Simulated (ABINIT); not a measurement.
## Geometry relaxation of WC (part 1 of 2)

System: WC (Fm-3m, 2 atoms in the cell).
Method: Kohn-Sham DFT of a periodic cell, PBEsol, PseudoDojo NC SR PBEsol v0.4.1 standard, no spin polarisation (ABINIT 10.8.3).

The structure derives from a Materials Project entry.

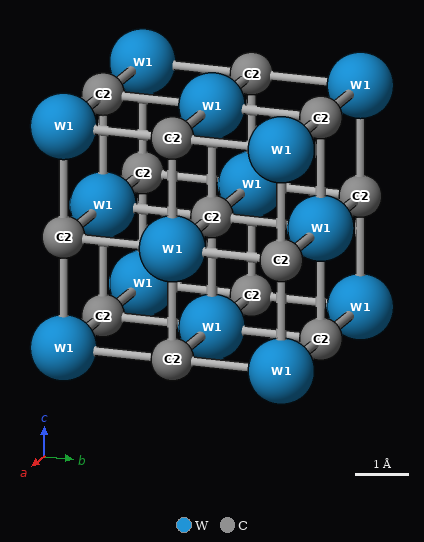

**Figure 1.** The input geometry (ball-and-stick view of the cell 4 times as large as that of the calculation, set on its symmetry axes, seen at an oblique angle; atoms are numbered from 1 in the order of the input).

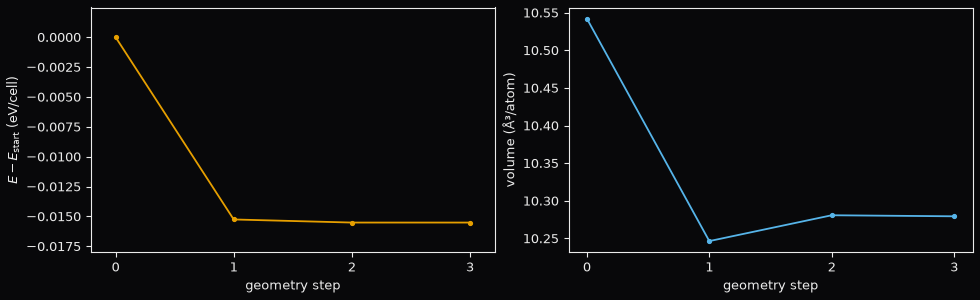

**Figure 2.** Progress of the relaxation, step by step (steps are counted from 0).

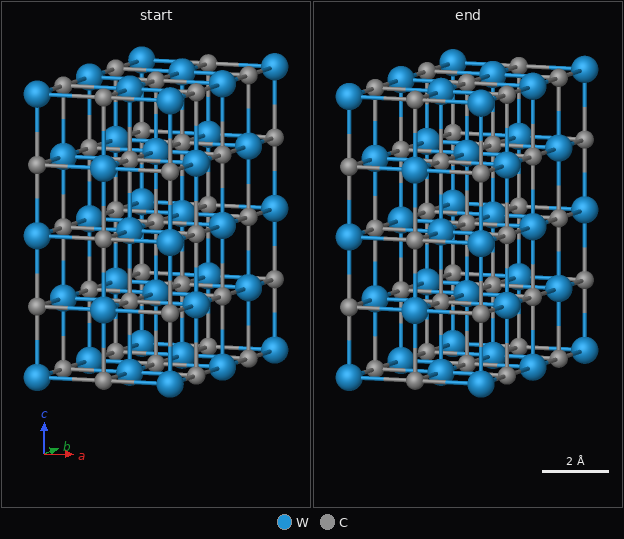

**Figure 3.** Before (left) and after (right) the relaxation, at one scale (ball-and-stick view of the cell 4 times as large as that of the calculation, set on its symmetry axes, repeated 1 × 2 × 2, seen slightly off an axis). The atoms keep their places relative to the cell (all moves are under 0.005 Å). The volume changes by −2.5 %, with a = b = c 4.385 → 4.349 Å (−0.8 %). Distances before and after: W1–C2 2.193 → 2.174 Å. The space group stays Fm-3m (No. 225). Over 3 geometry steps the energy falls by 15.5 meV per cell of the calculation. All forces vanish by symmetry, so only the cell relaxes. (Atoms are counted from 1 in the order of the input.)

These pictures come from the run below.

Input file
```
# Pseudopotentials
pp_dirpath "./"
pseudos "W.upf, C.upf"

# Structure
acell 5.8598960554 5.8598960554 5.8598960554
rprim
     0.0000000000     0.7071067812     0.7071067812
     0.7071067812     0.0000000000     0.7071067812
     0.7071067812     0.7071067812     0.0000000000
ntypat 2
znucl 74 6
natom 2
typat 1 2
chkprim 0
chksymtnons 0
tolsym 1.0e-6
xred
            0.0            0.0            0.0
            1/2            1/2            1/2

# Plane-wave basis
ecut 1115.666836 eV
ecutsm 0.5

# k points
kptopt 1
ngkpt 8 8 8
nshiftk 1
shiftk 0.0 0.0 0.0

# Exchange and correlation
ixc -116133

# Bands and occupations
nband 13
occopt 3
tsmear 0.00183747

# SCF cycle
nstep 80
tolvrs 1.0e-12

# Output
iomode 3
prteig 0
prtebands 0
prtwf 0
prtden 0

# Relaxation
ionmov 2
optcell 2
ntime 50
tolmxf 2.0e-5
dilatmx 1.08
```

Command:
```bash
abinit run.abi > log 2>&1
```

What the program printed
```
.Version 10.8.3 of ABINIT
 Symmetries : space group Fm -3 m (#225); Bravais cF (face-center cubic)
================================================================================
 Values of the parameters that define the memory need of the present run
     intxc =       0    ionmov =       2      iscf =       7    lmnmax =       8
     lnmax =       8     mgfft =      40  mpssoang =       4    mqgrid =    3001
     natom =       2  nloc_mem =       1    nspden =       1   nspinor =       1
    nsppol =       1      nsym =      48    n1xccc =    2501    ntypat =       2
    occopt =       3   xclevel =       2
       mpw =        2269          nfft =       64000          nkpt =          29
================================================================================
================================================================================

--------------------------------------------------------------------------------
------------- Echo of variables that govern the present computation ------------
--------------------------------------------------------------------------------
 -outvars: echo values of preprocessed input variables --------
            acell      5.8598960554E+00  5.8598960554E+00  5.8598960554E+00 Bohr
              amu      1.83850000E+02  1.20110000E+01
          chkprim           0
      chksymtnons           0
          dilatmx      1.08000000E+00
             ecut      4.10000000E+01 Hartree
           ecutsm      5.00000000E-01 Hartree
           ionmov           2
              ixc     -116133
         kptrlatt        8    0    0      0    8    0      0    0    8
          kptrlen      4.68791684E+01
            natom           2
            nband          13
            ngfft          40      40      40
             nkpt          29
            nstep          80
             nsym          48
            ntime          50
           ntypat           2
           occopt           3
          optcell           2
           prtden           0
        prtebands           0
           prteig           0
            prtwf           0
            rprim      0.0000000000E+00  7.0710678120E-01  7.0710678120E-01
                       7.0710678120E-01  0.0000000000E+00  7.0710678120E-01
                       7.0710678120E-01  7.0710678120E-01  0.0000000000E+00
          spgroup         225
           tolmxf      2.00000000E-05
           tolsym      1.00000000E-06
           tolvrs      1.00000000E-12
           tsmear      1.83747000E-03 Hartree
            typat      1  2
           xangst      0.0000000000E+00  0.0000000000E+00  0.0000000000E+00
                       2.1926839985E+00  2.1926839985E+00  2.1926839985E+00
            xcart      0.0000000000E+00  0.0000000000E+00  0.0000000000E+00
                       4.1435722379E+00  4.1435722379E+00  4.1435722379E+00
             xred      0.0000000000E+00  0.0000000000E+00  0.0000000000E+00
                       5.0000000000E-01  5.0000000000E-01  5.0000000000E-01
            znucl       74.00000    6.00000

================================================================================

 chkinp: Checking input parameters for consistency.

================================================================================
== DATASET  1 ==================================================================

--- !DatasetInfo
iteration_state: {dtset: 1, }
dimensions: {natom: 2, nkpt: 29, mband: 13, nsppol: 1, nspinor: 1, nspden: 1, mpw: 2269, }
cutoff_energies: {ecut:  41.0, pawecutdg:  -1.0, }
electrons: {nelect:   1.80000000E+01, charge:   0.00000000E+00, occopt:   3.00000000E+00, tsmear:   1.83747000E-03, }
meta: {optdriver: 0, ionmov: 2, optcell: 2, iscf: 7, paral_kgb: 0, }
...

 Real(R)+Recip(G) space primitive vectors, cartesian coordinates (Bohr,Bohr^-1):
 R(1)=  0.0000000  4.1435722  4.1435722  G(1)= -0.1206688  0.1206688  0.1206688
 R(2)=  4.1435722  0.0000000  4.1435722  G(2)=  0.1206688 -0.1206688  0.1206688
 R(3)=  4.1435722  4.1435722  0.0000000  G(3)=  0.1206688  0.1206688 -0.1206688
 Unit cell volume ucvol=  1.4228357E+02 bohr^3
 Angles (23,13,12)=  6.00000000E+01  6.00000000E+01  6.00000000E+01 degrees

 getcut: wavevector=  0.0000  0.0000  0.0000  ngfft=  40  40  40
         ecut(hartree)=     47.822   => boxcut(ratio)=   2.19275

--- Pseudopotential description ------------------------------------------------
- pspini: atom type   1  psp file is ./W.upf
  74.00000  14.00000  180301                  znucl, zion, pspdat
12 -116133 3 -1 1396                          pspcod,pspxc,lmax,lloc,mmax
     nproj     2     2     2     2

- pspini: atom type   2  psp file is ./C.upf
   6.00000   4.00000  180301                  znucl, zion, pspdat
12 -116133 1 -1 1248                          pspcod,pspxc,lmax,lloc,mmax
     nproj     2     2     0     0

   2.85529726E+02                                ecore*ucvol(ha*bohr**3)
--------------------------------------------------------------------------------

================================================================================

=== [ionmov= 2] Broyden-Fletcher-Goldfarb-Shanno method (forces)
================================================================================

--- Iteration: ( 1/50) Internal Cycle: (1/1)
--------------------------------------------------------------------------------

---SELF-CONSISTENT-FIELD CONVERGENCE--------------------------------------------

--- !BeginCycle
iteration_state: {dtset: 1, itime: 1, icycle: 1, }
solver: {iscf: 7, nstep: 80, nline: 4, wfoptalg: 0, }
tolerances: {tolvrs: 1.00E-12, }
...

     iter   Etot(hartree)      deltaE(h)  residm     vres2
 ETOT  1  -81.631721161166    -8.163E+01 3.588E-01 1.228E+03
 ETOT  2  -81.516851192128     1.149E-01 7.115E-02 2.323E+03
 ETOT  3  -81.819499518750    -3.026E-01 1.195E-02 1.927E+00
 ETOT  4  -81.819724623694    -2.251E-04 2.189E-03 6.390E-01
 ETOT  5  -81.819737047528    -1.242E-05 2.946E-04 3.922E-01
 ETOT  6  -81.819786352810    -4.931E-05 6.237E-04 4.003E-02
 ETOT  7  -81.819791936427    -5.584E-06 1.366E-04 3.152E-04
 ETOT  8  -81.819791980576    -4.415E-08 3.969E-04 6.848E-07
 ETOT  9  -81.819791980645    -6.867E-11 8.142E-05 5.925E-08
 ETOT 10  -81.819791980653    -8.072E-12 2.543E-04 1.276E-11
 ETOT 11  -81.819791980652     1.506E-12 4.995E-05 6.686E-12
 ETOT 12  -81.819791980652    -1.421E-14 1.637E-04 2.664E-14

 At SCF step   12       vres2   =  2.66E-14 < tolvrs=  1.00E-12 =>converged.

 Cartesian components of stress tensor (hartree/bohr^3)
  sigma(1 1)=  3.14584173E-04  sigma(3 2)=  0.00000000E+00
  sigma(2 2)=  3.14584173E-04  sigma(3 1)=  0.00000000E+00
  sigma(3 3)=  3.14584173E-04  sigma(2 1)=  0.00000000E+00

--- !ResultsGS
iteration_state: {dtset: 1, itime: 1, icycle: 1, }
comment   : Summary of ground state results
lattice_vectors:
- [  0.0000000,   4.1435722,   4.1435722, ]
- [  4.1435722,   0.0000000,   4.1435722, ]
- [  4.1435722,   4.1435722,   0.0000000, ]
lattice_lengths: [   5.85990,    5.85990,    5.85990, ]
lattice_angles: [ 60.000,  60.000,  60.000, ] # degrees, (23, 13, 12)
lattice_volume:   1.4228357E+02
convergence: {deltae: -1.421E-14, res2:  2.664E-14, residm:  1.637E-04, diffor: null, }
etotal    :  -8.18197920E+01
entropy   :   0.00000000E+00
fermie    :   6.86115954E-01
cartesian_stress_tensor: # hartree/bohr^3
- [  3.14584173E-04,   0.00000000E+00,   0.00000000E+00, ]
- [  0.00000000E+00,   3.14584173E-04,   0.00000000E+00, ]
- [  0.00000000E+00,   0.00000000E+00,   3.14584173E-04, ]
pressure_GPa:  -9.2554E+00
xred      :
- [  0.0000E+00,   0.0000E+00,   0.0000E+00,  W]
- [  5.0000E-01,   5.0000E-01,   5.0000E-01,  C]
cartesian_forces: # hartree/bohr
- [ -0.00000000E+00,  -0.00000000E+00,  -0.00000000E+00, ]
- [ -0.00000000E+00,  -0.00000000E+00,  -0.00000000E+00, ]
force_length_stats: {min:   0.00000000E+00, max:   0.00000000E+00, mean:   0.00000000E+00, }
...

 Integrated electronic density in atomic spheres:
 ------------------------------------------------
 Atom  Sphere_radius  Integrated_density
    1        2.00000         10.14964896
    2        2.00000          4.08005786

---OUTPUT-----------------------------------------------------------------------

 Cartesian coordinates (xcart) [bohr]
  0.00000000000000E+00  0.00000000000000E+00  0.00000000000000E+00
  4.14357223790047E+00  4.14357223790047E+00  4.14357223790047E+00
 Reduced coordinates (xred)
  0.00000000000000E+00  0.00000000000000E+00  0.00000000000000E+00
  5.00000000000000E-01  5.00000000000000E-01  5.00000000000000E-01
 Cartesian forces (fcart) [Ha/bohr]; max,rms= 0.00000E+00 0.00000E+00 (free atoms)
 -0.00000000000000E+00 -0.00000000000000E+00 -0.00000000000000E+00
 -0.00000000000000E+00 -0.00000000000000E+00 -0.00000000000000E+00
 Gradient of E wrt nuclear positions in reduced coordinates (gred)
  0.00000000000000E+00  0.00000000000000E+00  0.00000000000000E+00
  0.00000000000000E+00  0.00000000000000E+00  0.00000000000000E+00
 Scale of Primitive Cell (acell) [bohr]
  5.85989605540000E+00  5.85989605540000E+00  5.85989605540000E+00
 Real space primitive translations (rprimd) [bohr]
  0.00000000000000E+00  4.14357223790047E+00  4.14357223790047E+00
  4.14357223790047E+00  0.00000000000000E+00  4.14357223790047E+00
  4.14357223790047E+00  4.14357223790047E+00  0.00000000000000E+00
 Unitary Cell Volume (ucvol) [Bohr^3]=  1.42283565443832E+02
 Angles (23,13,12)= [degrees]
  6.00000000000000E+01  6.00000000000000E+01  6.00000000000000E+01
 Lengths [Bohr]
  5.85989605551148E+00  5.85989605551148E+00  5.85989605551148E+00
 Stress tensor in cartesian coordinates (strten) [Ha/bohr^3]
  3.14584172697948E-04  0.00000000000000E+00  0.00000000000000E+00
  0.00000000000000E+00  3.14584172697949E-04  0.00000000000000E+00
  0.00000000000000E+00  0.00000000000000E+00  3.14584172697951E-04
 Total energy (etotal) [Ha]= -8.18197919806516E+01

--- Iteration: ( 2/50) Internal Cycle: (1/1)
--------------------------------------------------------------------------------

---SELF-CONSISTENT-FIELD CONVERGENCE--------------------------------------------

--- !BeginCycle
iteration_state: {dtset: 1, itime: 2, icycle: 1, }
solver: {iscf: 7, nstep: 80, nline: 4, wfoptalg: 0, }
tolerances: {tolvrs: 1.00E-12, }
...

     iter   Etot(hartree)      deltaE(h)  residm     vres2
 ETOT  1  -81.815220213478    -8.182E+01 9.824E-04 4.637E+01
 ETOT  2  -81.812641333892     2.579E-03 7.702E-05 6.165E+01
 ETOT  3  -81.820237271049    -7.596E-03 1.887E-04 8.275E-01
 ETOT  4  -81.820351984551    -1.147E-04 2.712E-05 4.873E-03
 ETOT  5  -81.820352590748    -6.062E-07 6.126E-05 8.761E-06
 ETOT  6  -81.820352591431    -6.835E-10 1.011E-05 2.437E-08
 ETOT  7  -81.820352591433    -1.705E-12 2.980E-05 1.622E-10
 ETOT  8  -81.820352591432     8.953E-13 5.639E-06 5.473E-13

 At SCF step    8       vres2   =  5.47E-13 < tolvrs=  1.00E-12 =>converged.

 Cartesian components of stress tensor (hartree/bohr^3)
  sigma(1 1)= -4.29373575E-05  sigma(3 2)=  0.00000000E+00
  sigma(2 2)= -4.29373575E-05  sigma(3 1)=  0.00000000E+00
  sigma(3 3)= -4.29373575E-05  sigma(2 1)=  0.00000000E+00
```
